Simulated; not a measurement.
# TiS2: other elements on the same sites, part 3 of 3

Aim: put other elements on the sites of TiS2 (S → Te), relax each crystal within the symmetry of the start, and see how size, gap and stability follow.

DFT PBE+D3(BJ), scalar-relativistic, plane waves, PAW.

## 5. The relaxation (TiTe2)

input.yaml reads:

```yaml
crystal:
  lattice:
    - [3.2163693971, -1.8606311694, 0.2019393521]
    - [3.2163693971, 1.8606311694, 0.2019393521]
    - [-0.3954227365, 0.0, 6.2976426131]
  atoms:
    - { symbol: Ti, position: [0.0, 0.0, 0.0] }
    - { symbol: Te, position: [0.6666679818, 0.6666679818, 0.2711205995] }
    - { symbol: Te, position: [0.3333320182, 0.3333320182, 0.7288794005] }
basis:
  ecutwfc: 420
kpoints:
  mp_grid: { grid: [15, 15, 8] }
hamiltonian:
  xc: pbe
  dispersion: d3bj
scf:
  occupations: { method: gaussian, width: 0.1 }
output:
  forces: true
  stress: true
  eigenvalues: true
relax:
  adjacent_minimum: "off"
  f_tol: 0.01
  max_steps: 60
  cell: { stress_tol: 0.1 }
```

Log:

```text
Warning: the atoms were moved onto the symmetric positions of the space group found under crystal.symmetry.tolerance 1.0e-5 (fractional; no operation is sought that the atoms, as they stand in a round, miss by more than twice it, and no atom is moved by as much as it), and the run uses the moved positions. Before a round's move an operation carried an atom to 1.47e-5 Å from where it should land, the largest such distance. Atom 1 (counting from 0) moved farthest, by 8.48e-6 Å; the longest move in fractions of the cell, of whichever atom, is 0.18 of the tolerance, in 1 round. To run the atoms as typed, lower crystal.symmetry.tolerance until the operations that they miss are no longer found, or set crystal.symmetry.detect: false (a key that needs symmetry detection or time reversal refuses this as the deck is read). The positions used, in the order of the run's atom list: position: [0.0, 0.0, 0.0]; position: [0.6666666666666666, 0.6666666666666666, 0.2711205995]; position: [0.3333333333333333, 0.3333333333333333, 0.7288794005]; The lattice was moved too: crystal.lattice, of which some number shows no typed digit to judge by, misses the space group found at crystal.symmetry.tolerance 1.0e-5 by more than rounding, which is why this is a warning: the operation that it misses by the most changes a squared length by the fraction 7.66e-6, and from 1e-6 on that is taken for a strain and not for rounding. The run uses the lattice that is a stretch of the typed one, with no rotation, onto the one that keeps every operation to a double's rounding (on a very oblique basis the stretch itself rounds by more); the deck's lattice vector that moved farthest moved by 1.30e-5 Å. To run the lattice as typed, set crystal.symmetry.tolerance under 7.65e-6, the least fraction by which an operation that the lattice misses changes a squared length (the same key also sets how far an atom may lie from its image, so lowering it can lose operations that the atoms keep only within it), or set crystal.symmetry.detect: false, as for the atoms. crystal.lattice made exact, in Å and degrees: [[3.216371570798976, -1.8606296714713013, 0.20194613547759982], [3.216371570798976, 1.8606296714713013, 0.20194613547759982], [-0.39540977300488267, -9.450349189425585e-22, 6.297643427051612]]. Pasted over the deck's crystal.lattice, beside positions in fractional coordinates, it runs the same cell (given as lengths and angles, that cell in the form's own orientation, a rigid turn of the misfit's size from the one run here, for which a checkpoint.post_process_only pass over this run's state can be refused: where this run relaxes nothing, give such a pass this deck's own crystal.lattice, as typed; behind a relaxation, as crystal.lattice, the state's own cell, identity.cell in its checkpoint.json), and a matrix so pasted ends this notice, except on a very skew basis of the lattice, where the rounding of the pasted numbers themselves can read as a misfit: the cell is then moved again, and that move is told again. The lattice as run is in this notice's lattice.as_run_ang field (Run.prep()["deck_notices"] in Python, the deck_notice line of an events file, deck_notices of dft run --dry-run=json, or deck_notices in record.json in the deck's checkpoint.write directory).
Warning: RAYON_NUM_THREADS=1 ignored (pool sized by the plan → 1); use --threads N
Engine: dft, aarch64-unknown-linux-gnu
Pseudopotentials: kind: paw
Pseudopotential: Ti, paw, valence charge 12, recommended cutoff 420 eV (normal), Ti.paw
Pseudopotential: Te, paw, valence charge 16, recommended cutoff 420 eV (normal), Te.paw
Functional definition: PBE
  parameter kappa = 0.804
  parameter beta = 0.06672455060314922
  exchange = pbe_x(kappa = kappa, mu = beta*pi^2/3)
  correlation = pbe_c(beta = beta)
Crystal: 3 atoms, lattice volume = 75.673 Å³
Basis set: ecut = 420 eV, 1473 PW (Γ), exchange–correlation on 50×50×90 points (8 copies of the dense FFT grid, shifted against one another)
Bands: 27, of which v1, the nominal top of the filled ones, is band 22 counted from 1 (21 counted from 0)
Symmetry: 12 space group operations
Space group: P-3m1 (ITA 164), of the structure as read, at distance tolerance 4.2e-5 Å
k-points: 192 of 1800
Non-local potential: Ti, projectors of the file, l = 0: 3, l = 1: 2, l = 2: 3, l = 3: 1
Non-local potential: Te, projectors of the file, l = 0: 2, l = 1: 2, l = 2: 2, l = 3: 2
PAW form: soft (Blöchl's): semilocal exchange-correlation on the pseudo side does not see the compensation charge
PAW one-centre angular grid: Ti, 590 points (default); XC on 64 Gauss nodes
PAW one-centre angular grid: Te, 590 points (default); XC on 64 Gauss nodes
Initial density: superposition of atomic densities (neutral atoms: chi_scale 0, normalization atom), corrected by the library's trained network
Initial wavefunctions: pseudopotential atomic-orbital guess
Functional: x = pbe(κ = 0.804, μ = 0.2195149727645171), c = pbe(β = 0.06672455060314922)
SCF iter   1: F=—  HF=-16463.181501 eV  |F-HF|=—  |Δ(HF+E_count)|=         —  Δρ=2.86e-3  dr2=1.20e-2  ethr=1.77e-3  ⟨swp⟩=5.5  Hψ=22621  notcnv=0
preconditioner: auto → Kerker (q_TF=auto, 2.493 Å⁻¹)  [metal: Δε(μ)=0.011 eV  Ē_g=6.516 eV  σ=0.100 eV  W_gap=0.06  n_scr=22 (ndim 8)  ℏωp=17.1 eV  f_vac=0.007  D(μ)=1.43/eV (n_scr^D=2)]
SCF iter   2: F=—  HF=-16463.180304 eV  |F-HF|=—  |Δ(HF+E_count)|=   1.20e-3  Δρ=1.57e-3  dr2=3.54e-3  ethr=2.73e-5  ⟨swp⟩=1.0  Hψ=6861  notcnv=0
SCF iter   3: F=—  HF=-16463.180221 eV  |F-HF|=—  |Δ(HF+E_count)|=   8.28e-5  Δρ=4.16e-4  dr2=2.41e-4  ethr=8.05e-6  ⟨swp⟩=2.3  Hψ=7696  notcnv=0
SCF iter   4: F=—  HF=-16463.180172 eV  |F-HF|=—  |Δ(HF+E_count)|=   4.86e-5  Δρ=1.71e-4  dr2=2.24e-5  ethr=5.48e-7  ⟨swp⟩=2.6  Hψ=9221  notcnv=0
SCF iter   5: F=—  HF=-16463.180140 eV  |F-HF|=—  |Δ(HF+E_count)|=   3.26e-5  Δρ=5.54e-5  dr2=3.11e-6  ethr=5.09e-8  ⟨swp⟩=2.0  Hψ=9121  notcnv=0
SCF iter   6: F=—  HF=-16463.180139 eV  |F-HF|=—  |Δ(HF+E_count)|=   9.64e-7  Δρ=1.81e-5  dr2=2.70e-7  ethr=7.07e-9  ⟨swp⟩=2.0  Hψ=9048  notcnv=0
SCF iter   7: F=-16463.180139 eV  HF=-16463.180139 eV  |F-HF|=1.92e-8  |Δ(HF+E_count)|=   6.23e-8  Δρ=4.22e-6  dr2=1.62e-8  ethr=2.27e-10  ⟨swp⟩=7.0  Hψ=19559  notcnv=0
SCF 1 converged in 7 iterations: F = -16463.180139 eV  dr2 = 1.62e-8
relax step   1: F+E_penalty+E_count = -16463.18013852 eV  Δ(F+E_penalty+E_count) = +0.000e0 eV  max|allowed force component| = 5.432e-2 eV/Å  Δτ_max = 0.0000 Å  P = +0.023 GPa  Ω = 75.673 Å³  (7 SCF iters, dr2 threshold 1.00e-7 eV, accepted)
Crystal: 3 atoms, lattice volume = 74.770 Å³
Basis set: ecut = 420 eV, 1485 PW (Γ), exchange–correlation on 50×50×90 points (8 copies of the dense FFT grid, shifted against one another)
Initial density: handed on by an earlier stage of this run
Initial wavefunctions: those handed on with the density
iter 1 solved again at ethr=4.59e-5 eV; its pass at ethr=3.10e-3 eV (dr2=2.02e-2 eV) is discarded
SCF iter   1: F=—  HF=-16463.181579 eV  |F-HF|=—  |Δ(HF+E_count)|=         —  Δρ=2.97e-3  dr2=2.06e-2  ethr=4.59e-5  ⟨swp⟩=1.0  Hψ=28843  notcnv=0
preconditioner: auto → Kerker (q_TF=auto, 2.498 Å⁻¹)  [metal: Δε(μ)=0.002 eV  Ē_g=6.496 eV  σ=0.100 eV  W_gap=0.01  n_scr=22 (ndim 8)  ℏωp=17.2 eV  f_vac=0.004  D(μ)=1.48/eV (n_scr^D=2)]
SCF iter   2: F=—  HF=-16463.180373 eV  |F-HF|=—  |Δ(HF+E_count)|=   1.21e-3  Δρ=1.70e-3  dr2=7.70e-3  ethr=4.59e-5  ⟨swp⟩=1.0  Hψ=5184  notcnv=0
SCF iter   3: F=—  HF=-16463.179644 eV  |F-HF|=—  |Δ(HF+E_count)|=   7.29e-4  Δρ=1.91e-4  dr2=1.22e-4  ethr=1.75e-5  ⟨swp⟩=1.3  Hψ=5274  notcnv=0
SCF iter   4: F=—  HF=-16463.179639 eV  |F-HF|=—  |Δ(HF+E_count)|=   4.92e-6  Δρ=1.03e-4  dr2=1.39e-5  ethr=2.77e-7  ⟨swp⟩=2.1  Hψ=6348  notcnv=0
SCF iter   5: F=—  HF=-16463.179640 eV  |F-HF|=—  |Δ(HF+E_count)|=   9.63e-7  Δρ=3.02e-5  dr2=2.75e-6  ethr=3.16e-8  ⟨swp⟩=2.2  Hψ=6975  notcnv=0
SCF iter   6: F=-16463.179640 eV  HF=-16463.179640 eV  |F-HF|=5.68e-10  |Δ(HF+E_count)|=   2.17e-7  Δρ=1.01e-5  dr2=1.13e-7  ethr=6.82e-10  ⟨swp⟩=4.0  Hψ=20912  notcnv=0
SCF 2 converged in 6 iterations: F = -16463.179640 eV  dr2 = 1.13e-7
relax step   2: F+E_penalty+E_count = -16463.17964044 eV  Δ(F+E_penalty+E_count) = +4.981e-4 eV  max|allowed force component| = 1.625e-1 eV/Å  Δτ_max = 0.0225 Å  P = -0.069 GPa  Ω = 74.770 Å³  energy of the carried Pulay correction = +1.423e-4 eV  (6 SCF iters, dr2 threshold 3.00e-7 eV, rejected (line search))
Crystal: 3 atoms, lattice volume = 75.593 Å³
iter 1 solved again at ethr=3.43e-5 eV; its pass at ethr=3.10e-3 eV (dr2=1.51e-2 eV) is discarded
SCF iter   1: F=—  HF=-16463.183777 eV  |F-HF|=—  |Δ(HF+E_count)|=         —  Δρ=2.43e-3  dr2=1.44e-2  ethr=3.43e-5  ⟨swp⟩=1.3  Hψ=25474  notcnv=0
preconditioner: auto → Kerker (q_TF=auto, 2.493 Å⁻¹)  [metal: Δε(μ)=0.010 eV  Ē_g=6.516 eV  σ=0.100 eV  W_gap=0.06  n_scr=22 (ndim 8)  ℏωp=17.1 eV  f_vac=0.007  D(μ)=1.43/eV (n_scr^D=2)]
SCF iter   2: F=—  HF=-16463.182867 eV  |F-HF|=—  |Δ(HF+E_count)|=   9.10e-4  Δρ=1.37e-3  dr2=5.25e-3  ethr=3.26e-5  ⟨swp⟩=1.0  Hψ=5184  notcnv=0
SCF iter   3: F=—  HF=-16463.182341 eV  |F-HF|=—  |Δ(HF+E_count)|=   5.26e-4  Δρ=1.61e-4  dr2=9.40e-5  ethr=1.19e-5  ⟨swp⟩=1.3  Hψ=5283  notcnv=0
SCF iter   4: F=—  HF=-16463.182318 eV  |F-HF|=—  |Δ(HF+E_count)|=   2.30e-5  Δρ=8.84e-5  dr2=1.08e-5  ethr=2.14e-7  ⟨swp⟩=2.1  Hψ=6397  notcnv=0
SCF iter   5: F=—  HF=-16463.182319 eV  |F-HF|=—  |Δ(HF+E_count)|=   4.69e-7  Δρ=2.68e-5  dr2=2.01e-6  ethr=2.46e-8  ⟨swp⟩=2.1  Hψ=6906  notcnv=0
SCF iter   6: F=—  HF=-16463.182319 eV  |F-HF|=—  |Δ(HF+E_count)|=   4.13e-7  Δρ=8.32e-6  dr2=6.61e-8  ethr=4.56e-9  ⟨swp⟩=2.3  Hψ=7493  notcnv=0
SCF iter   7: F=—  HF=-16463.182319 eV  |F-HF|=—  |Δ(HF+E_count)|=   3.25e-8  Δρ=3.29e-6  dr2=1.74e-8  ethr=1.50e-10  ⟨swp⟩=3.0  Hψ=9619  notcnv=0
SCF iter   8: F=—  HF=-16463.182319 eV  |F-HF|=—  |Δ(HF+E_count)|=   6.62e-9  Δρ=9.59e-7  dr2=1.26e-9  ethr=3.95e-11  ⟨swp⟩=2.0  Hψ=6339  notcnv=0
SCF iter   9: F=-16463.182319 eV  HF=-16463.182319 eV  |F-HF|=0.00e0  |Δ(HF+E_count)|=  7.20e-10  Δρ=1.94e-7  dr2=4.38e-11  ethr=1.00e-12  ⟨swp⟩=3.5  Hψ=19262  notcnv=0
SCF 3 converged in 9 iterations: F = -16463.182319 eV  dr2 = 4.38e-11
relax step   3: F+E_penalty+E_count = -16463.18231899 eV  Δ(F+E_penalty+E_count) = -2.180e-3 eV  max|allowed force component| = 1.192e-2 eV/Å  Δτ_max = 0.0021 Å  P = -0.033 GPa  Ω = 75.593 Å³  energy of the carried Pulay correction = +1.266e-5 eV  (9 SCF iters, accepted)
Crystal: 3 atoms, lattice volume = 75.667 Å³
iter 1 solved again at ethr=8.38e-7 eV; its pass at ethr=3.10e-3 eV (dr2=3.69e-4 eV) is discarded
SCF iter   1: F=—  HF=-16463.183190 eV  |F-HF|=—  |Δ(HF+E_count)|=         —  Δρ=6.40e-4  dr2=2.88e-4  ethr=8.38e-7  ⟨swp⟩=3.0  Hψ=27630  notcnv=0
preconditioner: auto → Kerker (q_TF=auto, 2.493 Å⁻¹)  [metal: Δε(μ)=0.008 eV  Ē_g=6.494 eV  σ=0.100 eV  W_gap=0.05  n_scr=22 (ndim 8)  ℏωp=17.1 eV  f_vac=0.007  D(μ)=1.47/eV (n_scr^D=2)]
SCF iter   2: F=—  HF=-16463.183159 eV  |F-HF|=—  |Δ(HF+E_count)|=   3.08e-5  Δρ=3.70e-4  dr2=1.10e-4  ethr=6.54e-7  ⟨swp⟩=1.0  Hψ=5184  notcnv=0
SCF iter   3: F=—  HF=-16463.183118 eV  |F-HF|=—  |Δ(HF+E_count)|=   4.05e-5  Δρ=3.84e-5  dr2=2.20e-6  ethr=2.50e-7  ⟨swp⟩=2.0  Hψ=6535  notcnv=0
iter 4 did not close the SCF: its close was put off for the readings that it lacked (scf_convergence_deferred on its scf_iter line)
SCF iter   4: F=-16463.183118 eV  HF=-16463.183118 eV  |F-HF|=2.06e-8  |Δ(HF+E_count)|=   4.86e-8  Δρ=1.44e-5  dr2=2.07e-7  ethr=5.00e-9  ⟨swp⟩=2.3  Hψ=7723  notcnv=0
iter 5 did not close the SCF: its close was put off for the readings that it lacked (scf_convergence_deferred on its scf_iter line)
SCF iter   5: F=-16463.183118 eV  HF=-16463.183118 eV  |F-HF|=3.42e-9  |Δ(HF+E_count)|=   4.10e-8  Δρ=3.67e-6  dr2=1.21e-8  ethr=4.70e-10  ⟨swp⟩=2.2  Hψ=6987  notcnv=0
SCF iter   6: F=-16463.183118 eV  HF=-16463.183118 eV  |F-HF|=2.76e-10  |Δ(HF+E_count)|=   5.09e-9  Δρ=1.05e-6  dr2=1.10e-9  ethr=2.76e-11  ⟨swp⟩=2.5  Hψ=18281  notcnv=0
SCF 4 converged in 6 iterations: F = -16463.183118 eV  dr2 = 1.10e-9
relax step   4: F+E_penalty+E_count = -16463.18311846 eV  Δ(F+E_penalty+E_count) = -7.995e-4 eV  max|allowed force component| = 8.484e-3 eV/Å  Δτ_max = 0.0044 Å  P = -0.019 GPa  Ω = 75.667 Å³  energy of the carried Pulay correction = +9.538e-7 eV  (6 SCF iters, dr2 threshold 2.71e-7 eV, accepted)
Initial wavefunctions: pseudopotential atomic-orbital guess (no wavefunctions were taken with the density)
iter 1 solved again at ethr=1.79e-7 eV; its pass at ethr=3.10e-3 eV (dr2=7.86e-5 eV) is discarded
SCF iter   1: F=—  HF=-16463.183051 eV  |F-HF|=—  |Δ(HF+E_count)|=         —  Δρ=1.04e-4  dr2=1.81e-7  ethr=1.79e-7  ⟨swp⟩=3.0  Hψ=34742  notcnv=0
preconditioner: auto → Kerker (q_TF=auto, 2.493 Å⁻¹)  [metal: Δε(μ)=0.007 eV  Ē_g=6.497 eV  σ=0.100 eV  W_gap=0.04  n_scr=22 (ndim 8)  ℏωp=17.1 eV  f_vac=0.007  D(μ)=1.46/eV (n_scr^D=2)]
SCF iter   2: F=—  HF=-16463.183093 eV  |F-HF|=—  |Δ(HF+E_count)|=   4.19e-5  Δρ=5.28e-5  dr2=4.70e-8  ethr=4.12e-10  ⟨swp⟩=2.6  Hψ=9610  notcnv=0
SCF iter   3: F=—  HF=-16463.183116 eV  |F-HF|=—  |Δ(HF+E_count)|=   2.27e-5  Δρ=7.34e-7  dr2=2.57e-10  ethr=1.07e-10  ⟨swp⟩=2.0  Hψ=5818  notcnv=0
iter 4 did not close the SCF: its close was put off for the readings that it lacked (scf_convergence_deferred on its scf_iter line)
SCF iter   4: F=-16463.183116 eV  HF=-16463.183116 eV  |F-HF|=3.27e-11  |Δ(HF+E_count)|=   1.70e-9  Δρ=2.84e-7  dr2=9.28e-11  ethr=1.00e-12  ⟨swp⟩=2.1  Hψ=6513  notcnv=0
iter 5 did not close the SCF: its close was put off for the readings that it lacked (scf_convergence_deferred on its scf_iter line)
SCF iter   5: F=-16463.183116 eV  HF=-16463.183116 eV  |F-HF|=7.28e-12  |Δ(HF+E_count)|=  6.18e-11  Δρ=7.64e-8  dr2=9.57e-12  ethr=1.00e-12  ⟨swp⟩=1.0  Hψ=5184  notcnv=0
SCF iter   6: F=-16463.183116 eV  HF=-16463.183116 eV  |F-HF|=3.64e-12  |Δ(HF+E_count)|=  7.28e-12  Δρ=3.39e-8  dr2=1.21e-12  ethr=1.00e-12  ⟨swp⟩=3.3  Hψ=16393  notcnv=0
SCF 5 converged in 6 iterations: F = -16463.183116 eV  dr2 = 1.21e-12
relax step   5: F+E_penalty+E_count = -16463.18311585 eV  Δ(F+E_penalty+E_count) = +2.606e-6 eV  max|allowed force component| = 8.491e-3 eV/Å  Δτ_max = 0.0000 Å  P = -0.019 GPa  Ω = 75.667 Å³  stress off target by 3.13e-2 GPa  SCF on the basis re-selected at this cell (its energy is not comparable with the rows above)  (6 SCF iters)
basis re-selected at this cell: Δ(F+E_penalty+E_count) = +2.606e-6 eV, ΔP = -0.000 GPa vs the last step (what re-selecting the basis moved, of the pressure what is left beyond the Pulay correction that the steps carried, after the strain that the cell walked since its last selection, with what the two solves' SCF thresholds leave and, on support functions, any second-order correction that the steps lacked; it is no measure of the basis error at this ecutwfc). This SCF's stress stands 3.13e-2 GPa from its target on what of the cell is left free (relax.cell.stress_tol is 1.00e-1 GPa) and its largest allowed force component is 8.49e-3 eV/Å (relax.f_tol is 1.00e-2 eV/Å): within both
SCF converged after 6 iterations
Free energy (F): -16463.183116 eV
Harris-Foulkes:  -16463.183116 eV  (|F-HF|=3.64e-12)
Internal energy: -16463.175800 eV  (E = F + TS)
E sigma→0 (E₀):  -16463.179458 eV
Entropy (-TS):   -0.007315 eV (-2.438 meV/atom)
Fermi energy:    11.254040 eV
--- Per-component energies (eV) ---
  E_band       = -629.252770
  E_kinetic    = 635.226704
  E_local      = -3217.009491  (includes V_loc(G=0)·N_el)
  E_nonlocal   = -611.792825
  E_hartree    = 1913.979781
  E_xc         = -347.438865
  E_vxc        = -332.178515  (∫ρ·V_xc dr)
  E_paw        = -10372.784196  (= ΣΔE_a)
  E_vpaw       = -931.458000  (= ΣTr[D̂ρ^β])
  E_aug_tail   = -0.000232  (compensation charges beyond the density's cutoff)
  E_ewald      = -4461.791121
  E_disp       = -1.565555  (pairwise vdW)
  E_smearing   = -0.007315  (= −TS)
  E_closure    = -0.000000  (closes the sum)
  Σ components = -16463.183116   (vs F -16463.183116, Δ=0.00e0)
--- Forces (eV/Å), atoms counted from 1 ---
  atom   1  Ti     0.00000000     0.00000000     0.00000000
  atom   2  Te    -0.00053310     0.00000000     0.00849054
  atom   3  Te     0.00053310     0.00000000    -0.00849054
  max |Σ_I F_I| component: 1.73e-18 eV/Å
--- Stress (GPa, compression-positive) ---
       -0.012772       0.000000       0.001162
        0.000000      -0.012699       0.000000
        0.001162       0.000000      -0.031202
  P = ⅓ Tr σ = -0.0189 GPa (-0.189 kbar)
--- Band table (eV; the first three rows and the last of 192) ---
  k-point 0: bands = ["-46.1144", "-25.3805", "-25.3805", "-25.3778", "-25.3778", "-25.3570", "-25.3570", "-25.3548", "-25.3548", "-25.3485", "-25.3461", "-22.3726", "-22.3726", "-22.3505", "-1.5253", "0.1650", "5.6288", "9.6349", "9.6349", "11.4849", "11.6879", "11.6879", "11.9253", "12.5124", "12.5124", "14.3429", "14.3429"]
  k-point 1: bands = ["-46.1144", "-25.3813", "-25.3813", "-25.3771", "-25.3771", "-25.3569", "-25.3569", "-25.3548", "-25.3548", "-25.3485", "-25.3462", "-22.3726", "-22.3726", "-22.3505", "-1.4792", "0.0672", "5.8187", "9.6478", "9.6478", "10.9996", "11.6857", "11.6857", "12.1095", "12.4411", "12.4411", "14.4319", "14.4319"]
  k-point 2: bands = ["-46.1144", "-25.3826", "-25.3826", "-25.3761", "-25.3761", "-25.3566", "-25.3566", "-25.3547", "-25.3547", "-25.3482", "-25.3465", "-22.3726", "-22.3726", "-22.3505", "-1.3433", "-0.1853", "6.3446", "9.6799", "9.6799", "10.1096", "11.6806", "11.6806", "12.2471", "12.2856", "12.2856", "14.6329", "14.6329"]
  k-point 191: bands = ["-46.1102", "-25.3835", "-25.3745", "-25.3745", "-25.3693", "-25.3587", "-25.3587", "-25.3581", "-25.3536", "-25.3397", "-25.3397", "-22.4122", "-22.4122", "-22.3243", "0.7966", "0.7966", "6.9126", "6.9126", "7.4412", "7.6792", "9.4657", "9.4657", "12.2363", "12.2363", "12.3748", "14.4243", "14.4243"]
--- Relaxed structure (4 steps of the walk, 3 accepted, 1 SCFs on fresh bases) ---
  F+E_penalty+E_count = -16463.18311585 eV   max|allowed force component| = 8.491e-3 eV/Å   (the final SCF, on the basis selected at the relaxed cell)
  cell:  # Å, volume = 75.6673 Å³
    - [3.1957753641918654, -1.8487150303020834, 0.2006529626465855]
    - [3.1957753641918654, 1.8487150303020834, 0.2006529626465855]
    - [-0.4004906513456613, -7.421902050386552e-19, 6.378565959247241]
  atoms:
    - { symbol: Ti, position: [2.7980411833819187e-21, 2.7980411833819194e-21, -1.7944922110513704e-22] }
    - { symbol: Te, position: [0.6666666666666669, 0.6666666666666669, 0.2707473160197908] }
    - { symbol: Te, position: [0.3333333333333333, 0.3333333333333333, 0.7292526839802091] }
```

Run time: 2.2 min. Hardware: 1 thread, shared host; peak memory 0.58 GiB.

The steps of the relaxation:

| step | energy from step 1 (eV/cell) | largest force component (eV/Å) | pressure (GPa) | volume (Å³) |
| --- | --- | --- | --- | --- |
| 1 | 0.0000 | 0.0543 | 0.02 | 75.67 |
| 2 | 0.0005 | 0.1625 | -0.07 | 74.77 |
| 3 | -0.0022 | 0.0119 | -0.03 | 75.59 |
| 4 | -0.0030 | 0.0085 | -0.02 | 75.67 |
| 5 | -0.0030 | 0.0085 | -0.02 | 75.67 |

Step 1 is the start. Step 5 repeats the geometry before it on a plane-wave basis chosen anew for that cell, so its energy need not be comparable with the rows above.

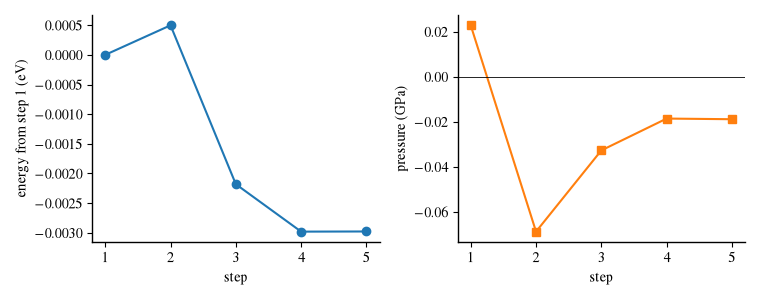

Energy and pressure along the relaxation.

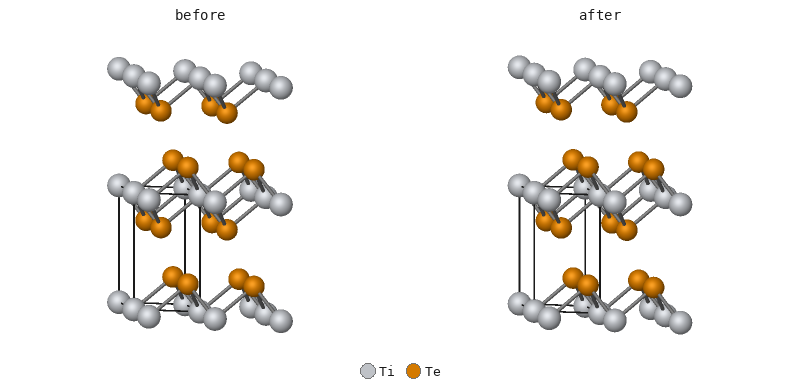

The structure before (left) and after (right) the relaxation, drawn at the same scale.

|  | before | after | change |
| --- | --- | --- | --- |
| a (Å) | 3.721 | 3.697 | -0.6 % |
| b (Å) | 3.721 | 3.697 | -0.6 % |
| c (Å) | 6.310 | 6.391 | +1.3 % |
| volume (Å³/atom) | 25.22 | 25.22 | 0.0 % |
| shortest distance (Å) | 2.746 | 2.748 | +0.1 % |
| space group (0.01 Å) | P-3m1 | P-3m1 | same |

The run keeps the 12 symmetry operations of the start, so it could not have lowered the symmetry.

## 6. Side by side

| swap | formula | volume (Å³/atom) | a (Å) | b (Å) | c (Å) | gap (eV) | space group | ΔH_f (eV/atom) |
| --- | --- | --- | --- | --- | --- | --- | --- | --- |
| none | TiS2 | 18.00 | 3.361 | 3.361 | 5.521 | metal | P-3m1 (164) | -1.344 |
| S → Te | TiTe2 | 25.22 | 3.697 | 3.697 | 6.391 | metal | P-3m1 (164) | -0.696 |

Lengths are those of the computed cell. Formation energies count from the elements' standard states in the same functional (gases as molecules), at zero temperature and without zero-point motion.

## 7. Results

This closing draws on all 3 parts.

| quantity | value |
| --- | --- |
| S → Te (TiTe2) | 25.22 Å³/atom, gap none (metal), ΔH_f -0.70 eV/atom |

**Reading.** The volume per atom moves by +40.1 % with S → Te. Both are metals at this level. TiS2 has the lowest formation energy in this structure (-1.34 eV/atom). A negative value alone does not show stability: other structures and competing compounds were not computed. Spin-orbit coupling is left out for Te.
